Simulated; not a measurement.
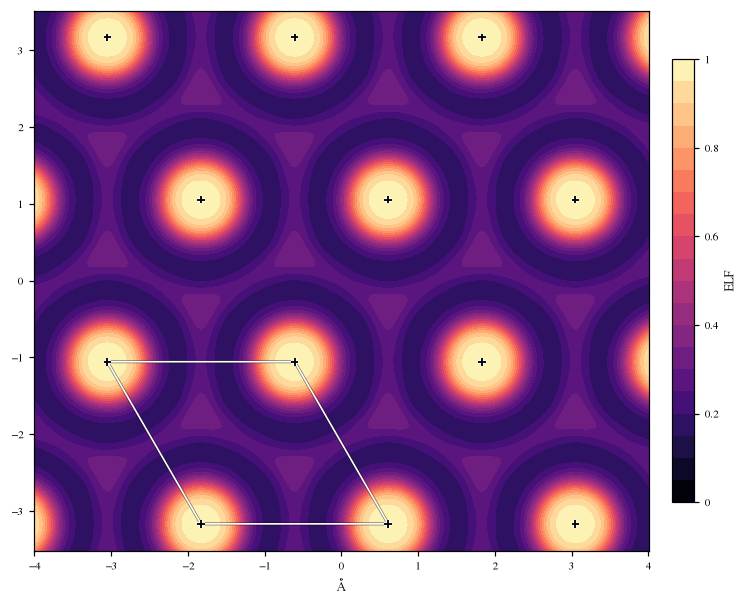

The ELF on a plane through atoms (crosses mark nuclei in the plane).

Level of theory: Kohn-Sham DFT of a periodic cell, PBE, built-in PAW.

Candidates:
A. Co, a = 2.44 Å, b = 2.44 Å, c = 3.97 Å, α = 90.00°, β = 90.00°, γ = 120.00°. Space group P6₃/mmc; a cell that goes back to a database of computed crystals (as listed there, or changed since), not necessarily the ambient phase; computed pressure about 15 GPa in this cell; spin-polarised.
B. Rh, a = 3.74 Å, b = 3.74 Å, c = 3.74 Å, α = 90.00°, β = 90.00°, γ = 90.00°. Space group Fm-3m; computed pressure about 21 GPa in this cell.
C. CdTe, a = 6.32 Å, b = 6.32 Å, c = 6.32 Å, α = 90.00°, β = 90.00°, γ = 90.00°. Space group F-43m; computed pressure about 7 GPa in this cell.

Which candidate gave the map?

Candidate A: Co on the (001) plane of the conventional cell, which holds Co. Co–Co (2.44 Å): the ELF is about 0.25 at the midpoint; no localised pair shows between them.

Timing: 3 timed runs behind this (PBE single point) took 0.97 to 4.8 s of wall time each, on one thread of Intel Xeon at 2.3 GHz. The hosts were shared, so the times are rough. The program was a development build.
